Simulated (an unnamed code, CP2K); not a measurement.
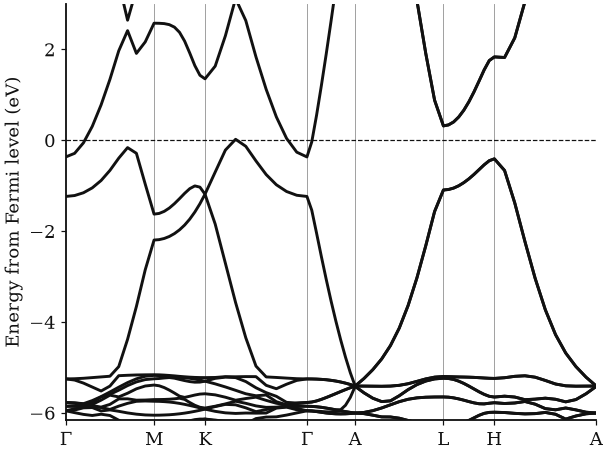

Band structure. Energies are counted from the Fermi level. The path runs straight from each named point to the next.

Question: Which system does the plot belong to?
A. hexagonal-diamond (lonsdaleite-type) Si, space group P6_3/mmc (No. 194), 4 atoms in the cell (a = 3.831 Å, c = 6.333 Å (hexagonal axes)); PBEsol
B. hcp Hg, space group P6_3/mmc, 2 atoms in the cell (a = 3.462 Å, c = 5.488 Å (hexagonal axes)); PBEsol
C. InSe, space group R3m, 4 atoms in the primitive cell (a = 4.000 Å, c = 25.320 Å (hexagonal axes)); PBE+SOC

Answer: B. A metal: bands cross the Fermi level along this path. At M the nearest levels lie 1.63 eV below and 2.58 eV above the Fermi level. A hexagonal (primitive) lattice: the path Γ–M–K–Γ–A–L–H–A runs through the special points of its Brillouin zone.

unnamed code; PBEsol, all-electron LAPW, no spin polarisation, no spin-orbit coupling, 9×9×5 k mesh, Fermi-Dirac smearing of 0.05 eV.

Spin-orbit coupling is left out, which matters for Hg. Bands are joined in order of energy, so crossings between the computed points show as kinks or gaps.

The unnamed code was a development build.
